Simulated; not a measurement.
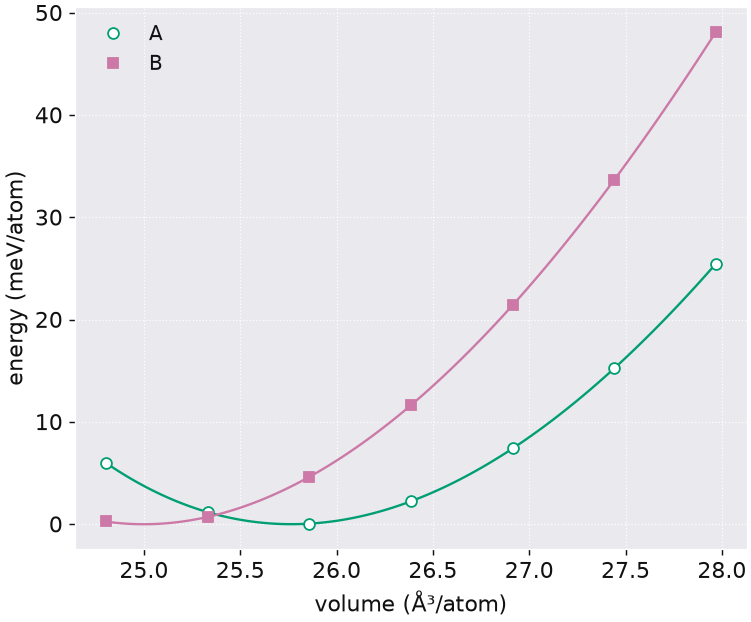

The picture above shows the energy against volume, with one curve for each functional, for MgTe (space group P6_3/mmc). The labels are replaced by letters. In alphabetical order the cases are: LDA; PBEsol.

Calculation: all-electron LAPW DFT, no spin polarisation; energies at scaled volumes of the given cell, shape and fractions fixed, counted from the fit's minimum, third-order Birch-Murnaghan fit. All runs: no spin polarisation.

```
       setting                                   value
        k mesh                                   7×7×4
   occupations                             Fermi–Dirac
smearing width                                 0.05 eV
    potentials  all electron LAPW, scalar relativistic
```

**Which letter stands for which functional?**

A: PBEsol; B: LDA.

Note: the atomic fractions, and in a volume scan the shape, are frozen while scaling, which makes layered, chain and framework solids too stiff.

Wall times with 4 atoms in the input: PBEsol equation of state, 39 s; LDA equation of state, 41 s. They ran on 2 threads of AMD EPYC 7R43 (Zen 3). The times give a sense of scale, and aren't a controlled comparison. The hosts were shared with other jobs. The program was a development build.
